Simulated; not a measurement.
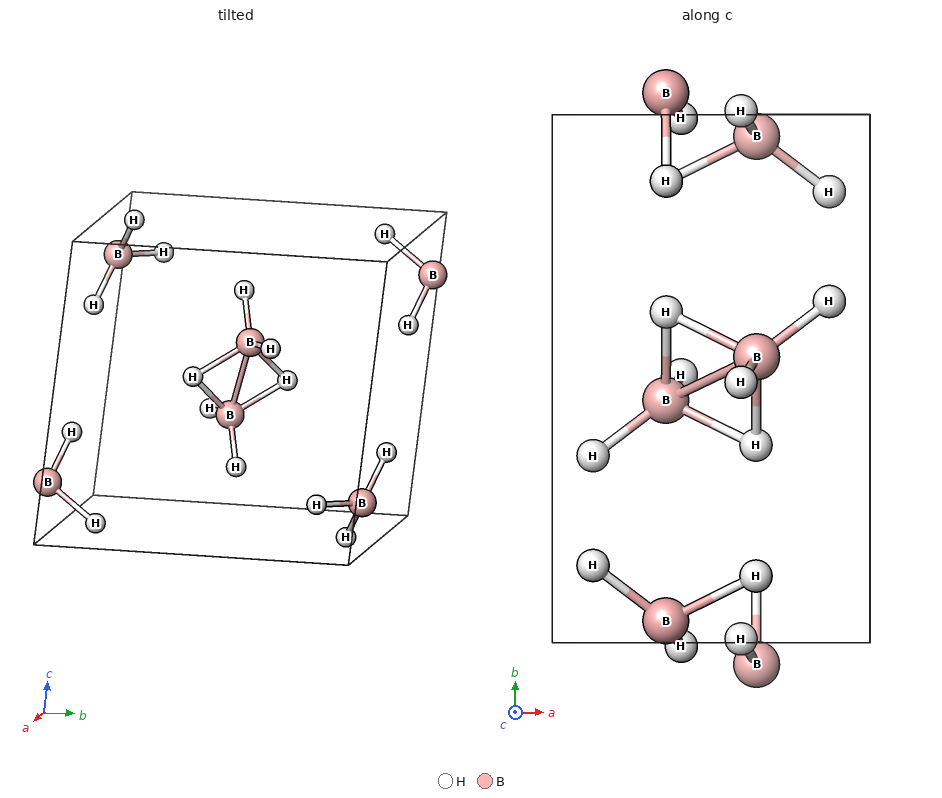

Ball-and-stick model, viewed slightly off an axis and along the c axis. Lines trace the edges of the conventional unit cell. Cell: a = 4.46 Å, b = 6.58 Å, c = 6.32 Å, α = 90.00°, β = 117.40°, γ = 90.00°.

The model is a structure as deposited in the Crystallography Open Database, scaled to 103.6 % of the listed volume; its atoms and cell weren't optimised. The program was used for an electronic-structure calculation on it.

**Caption:**

The structure is one of BH$_{3}$. Space group: P2_1/c (No. 14). Lattice: primitive monoclinic. Atoms per cell: 16 (4 B, 12 H). The coordination shell of B holds four H and one B (about 1.2 to 1.3 Å to H, 1.8 Å to B). H takes three kinds of site: 4e with one B at about 1.2 Å; 4e with two B in a bent arrangement at about 1.3 Å; 4e with one B at about 1.2 Å. The bonds build separate B2H6 groups.

Method: DFT, PAW plane waves, r2SCAN; plane-wave cutoff 500 eV, k-points about 0.28 Å⁻¹ apart, Fermi-Dirac smearing of 0.1 eV, no spin polarisation.

**Does it come out as a metal, or with a gap?**

An insulator at this level, with a gap of 6.04 eV on the k-mesh.

**What does a Bader analysis give?**

B +1.90 e; H -0.63 e.

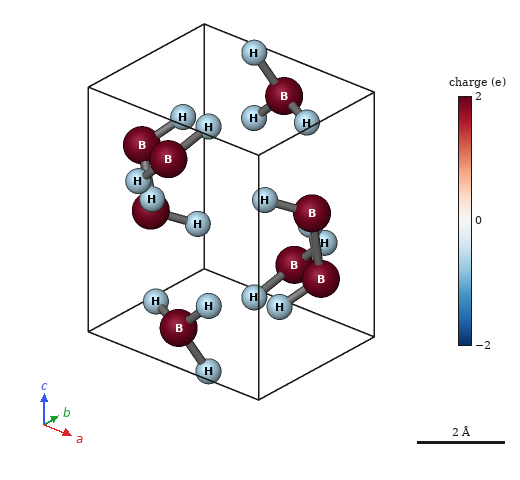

The atoms coloured by those charges. The run's cell of 16 atoms is drawn, so axes and origin can differ from the first picture.

**Has the structure come to rest?**

No. The largest force is 0.71 eV/Å, on B. The pressure is -0.6 GPa. The stress isn't hydrostatic: its largest component is 1.7 GPa in size.

Time and hardware: the run behind this (16 atoms in its input) took 2.8 min (wall time) on one thread (processor not recorded). The program was a development build.
